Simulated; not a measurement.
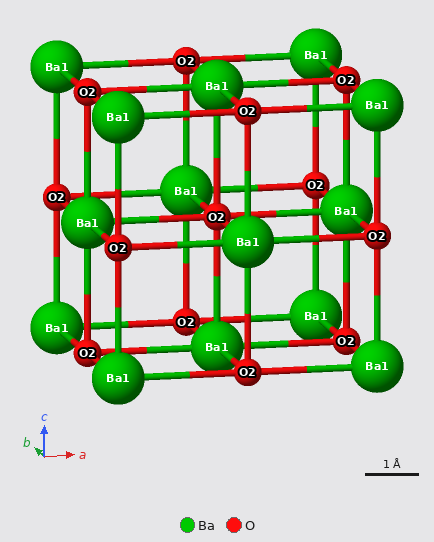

The input geometry (ball-and-stick view of the cell 4 times as large as that of the calculation, set on its symmetry axes, seen slightly off an axis; atoms are numbered from 1 in the order of the input). Near neighbours in the crystal (not all of them lie inside the picture): Ba has 6 O at 2.54 Å; O has 6 Ba at 2.54 Å.

**Geometry relaxation of BaO**

The run: geometry relaxation of BaO (Fm-3m, 2 atoms in the cell). Method and program: DFT, PBE, PAW with the program's default frozen-core files, scalar-relativistic, no spin polarisation.

The structure derives from a Materials Project entry. Its volume is 0.75 times that of the source entry. It belongs to a series of runs on one base structure; here: atoms relaxed at 0.75 of the volume. Figures and captions count atoms from 1; the log counts them from 0 in places.

## What the program printed
```
Warning: output.stress: scf.convergence.dr2_threshold = 1e-7 eV (the SCF's general default) is looser than the 2e-10 eV advised for a printed stress (1e-10 eV for each atom of the cell: 2). What an SCF threshold leaves in a stress goes as its square root, and in the free energy as the threshold itself, and one threshold admits the most on a small cell: of the crystals measured, under no hybrid functional and no lock of the moments, on runs that ended without the residual-converged pass, on stresses that held no estimate of that error, the worst erred by over 100 MPa in a component at 1e-7 eV an atom and by under 5 at 1e-10. Every solve of this run answers to scf.convergence.dr2_threshold, and the tensor of one is reported: a single SCF on the reported geometry and on this run's grids (its basis.xc_grid and basis.ecutrho_ratio typed), with scf.convergence.dr2_threshold at 2e-10 eV or tighter, prints it and tightens no other solve. Else set scf.convergence.dr2_threshold to 2e-10 eV or tighter. The threshold is an SCF's pass mark: one that does not reach it within its budget of iterations ends unconverged, or closes short of it on a stop that the run arms, and scf.convergence.dr2_threshold's page says what that costs each kind of run
Engine: dft, x86_64-unknown-linux-gnu
Pseudopotentials: kind: paw
Pseudopotential: Ba, paw, valence charge 10, recommended cutoff 420 eV (normal), Ba.paw
Pseudopotential: O, paw, valence charge 6, recommended cutoff 420 eV (normal), O.paw
Functional definition: PBE
  parameter kappa = 0.804
  parameter beta = 0.06672455060314922
  exchange = pbe_x(kappa = kappa, mu = beta*pi^2/3)
  correlation = pbe_c(beta = beta)
Crystal: 2 atoms, lattice volume = 32.590 Å³
Basis set: ecut = 420 eV, 609 PW (Γ), exchange–correlation on 48×48×48 points (8 copies of the dense FFT grid, shifted against one another)
Bands: 12, of which v1, the nominal top of the filled ones, is band 8 counted from 1 (7 counted from 0)
Symmetry: 48 space group operations
Space group: Fm-3m (ITA 225), of the structure as read, at distance tolerance 3.2e-5 Å
k-points: 35 of 729
Non-local potential: Ba, projectors of the file, l = 0: 3, l = 1: 2, l = 2: 2, l = 3: 2
Non-local potential: O, projectors of the file, l = 0: 2, l = 1: 2, l = 2: 1
PAW form: soft (Blöchl's): semilocal exchange-correlation on the pseudo side does not see the compensation charge
PAW one-centre angular grid: Ba, 194 points (default); XC on 64 Gauss nodes
PAW one-centre angular grid: O, 110 points (default); XC on 64 Gauss nodes
Initial density: superposition of atomic densities (neutral atoms: chi_scale 0, normalization atom), corrected by the library's trained network
Initial wavefunctions: pseudopotential atomic-orbital guess
Functional: x = pbe(κ = 0.804, μ = 0.2195149727645171), c = pbe(β = 0.06672455060314922)
SCF iter   1: F=—  HF=-6518.583629 eV  |F-HF|=—  |Δ(HF+E_count)|=         —  Δρ=3.55e-3  dr2=3.87e-3  ethr=1.77e-3  ⟨swp⟩=8.0  Hψ=3527  notcnv=0
preconditioner: auto → none  [insulator: Δε(μ)=0.878 eV  Ē_g=14.252 eV  σ=0.030 eV  W_gap=1.00  n_scr=8 (ndim 8)  ℏωp=24.3 eV  f_vac=0.000  D(μ)=0.00/eV (n_scr^D=0)  ε∞_Penn≈3.9]
SCF iter   2: F=—  HF=-6518.583230 eV  |F-HF|=—  |Δ(HF+E_count)|=   3.99e-4  Δρ=7.78e-4  dr2=1.75e-4  ethr=2.42e-5  ⟨swp⟩=2.6  Hψ=1031  notcnv=0
SCF iter   3: F=—  HF=-6518.583320 eV  |F-HF|=—  |Δ(HF+E_count)|=   9.02e-5  Δρ=2.93e-4  dr2=2.82e-5  ethr=1.09e-6  ⟨swp⟩=2.1  Hψ=758  notcnv=0
SCF iter   4: F=—  HF=-6518.583344 eV  |F-HF|=—  |Δ(HF+E_count)|=   2.42e-5  Δρ=5.61e-5  dr2=9.78e-7  ethr=1.76e-7  ⟨swp⟩=2.3  Hψ=624  notcnv=0
iter 5 did not close the SCF: its close was put off for the readings that it lacked (scf_convergence_deferred on its scf_iter line)
SCF iter   5: F=-6518.583346 eV  HF=-6518.583346 eV  |F-HF|=7.81e-9  |Δ(HF+E_count)|=   1.72e-6  Δρ=8.92e-6  dr2=2.29e-8  ethr=6.11e-9  ⟨swp⟩=2.0  Hψ=676  notcnv=0
SCF iter   6: F=-6518.583346 eV  HF=-6518.583346 eV  |F-HF|=4.34e-10  |Δ(HF+E_count)|=   6.62e-9  Δρ=1.25e-6  dr2=5.88e-10  ethr=1.43e-10  ⟨swp⟩=3.1  Hψ=1542  notcnv=0
SCF 1 converged in 6 iterations: F = -6518.583346 eV  dr2 = 5.88e-10
  greatest PAW one-centre occupation: 0.957 electrons in one spin orbital (limit 2), on the Ba atom at site 0 (counted from 0), in its partial waves of l = 0
relax step   1: F+E_penalty+E_count = -6518.58334605 eV  Δ(F+E_penalty+E_count) = +0.000e0 eV  max|allowed force component| = 7.244e-29 eV/Å  Δτ_max = 0.0000 Å  (6 SCF iters, accepted)
SCF converged after 6 iterations
Free energy (F): -6518.583346 eV
Harris-Foulkes:  -6518.583346 eV  (|F-HF|=4.34e-10)
Internal energy: -6518.583346 eV  (E = F + TS)
E sigma→0 (E₀):  -6518.583346 eV
Entropy (-TS):   -0.000000 eV (-0.000 meV/atom)
Fermi energy:    13.330433 eV
--- Per-component energies (eV) ---
  E_band       = 44.629425
  E_kinetic    = 356.550668
  E_local      = -447.937094  (includes V_loc(G=0)·N_el)
  E_nonlocal   = 106.591737
  E_hartree    = 169.472246
  E_xc         = -247.469288
  E_vxc        = -237.270545  (∫ρ·V_xc dr)
  E_paw        = -5384.713176  (= ΣΔE_a)
  E_vpaw       = -72.251866  (= ΣTr[D̂ρ^β])
  E_aug_tail   = 0.002472  (compensation charges beyond the density's cutoff)
  E_ewald      = -1071.080910
  E_smearing   = -0.000000  (= −TS)
  E_closure    = -0.000000  (closes the sum)
  Σ components = -6518.583346   (vs F -6518.583346, Δ=0.00e0)
--- Forces (eV/Å), atoms counted from 1 ---
  atom   1  Ba    -0.00000000    -0.00000000    -0.00000000
  atom   2  O      0.00000000     0.00000000     0.00000000
  max |Σ_I F_I| component: 1.33e-28 eV/Å
--- Stress (GPa, compression-positive) ---
       37.464872       0.000000       0.000000
        0.000000      37.464872      -0.000000
        0.000000      -0.000000      37.464872
  P = ⅓ Tr σ = 37.4649 GPa (374.649 kbar)
--- Relaxed structure (1 steps of the walk, 1 accepted, 0 SCFs on fresh bases) ---
  F+E_penalty+E_count = -6518.58334605 eV   max|allowed force component| = 7.244e-29 eV/Å
  atoms:
    - { symbol: Ba, position: [0.0, 0.0, 0.0] }
    - { symbol: O, position: [0.49999999999999994, 0.49999999999999994, 0.49999999999999994] }
```

The run was set up as follows.

## Input file
```yaml
crystal:
  lattice:
    - [0.0, 2.5352391187, 2.5352391187]
    - [2.5352391187, 0.0, 2.5352391187]
    - [2.5352391187, 2.5352391187, 0.0]
  atoms:
    - { symbol: Ba, position: [0.0, 0.0, 0.0] }
    - { symbol: O, position: [0.5, 0.5, 0.5] }
kpoints:
  mp_grid: { grid: [9, 9, 9] }
scf:
  occupations: { method: fermi_dirac, width: 0.03 }
hamiltonian:
  xc: pbe
  pseudopotentials: { kind: paw }
output:
  forces: true
  stress: true
relax:
  f_tol: 0.01
  max_steps: 30
```

Command:
```bash
dft run input.yaml --threads 1 --pin off --max-ram 2048MiB --backend cpu --events-out ev --progress --plain --runs-dir out
```

## Summary

```tsv
quantity	value
outcome	converged
space group (tolerance 0.01 Å)	Fm-3m (225)
electrons treated	16
free energy	−6518.5833 eV
Fermi energy	13.330 eV
pressure	37.46 GPa
final volume	32.59 Å³
largest force (length of the vector)	under 0.001 eV/Å
hardware	1 thread of Intel Xeon (Sapphire Rapids), 16 GiB of memory available, shared host
wall time	0.88 s
peak memory	0.35 GiB
```

## Notes

The input already met the tolerances, so nothing moved. The program warns: the SCF threshold is looser than advised for the printed stress. The cell is under a pressure of 37 GPa at this level, so it is not at its volume of zero pressure.

## Notes

The program warns: the SCF threshold is looser than advised for the printed stress. The cell is under a pressure of 37 GPa at this level, so it is not at its volume of zero pressure.
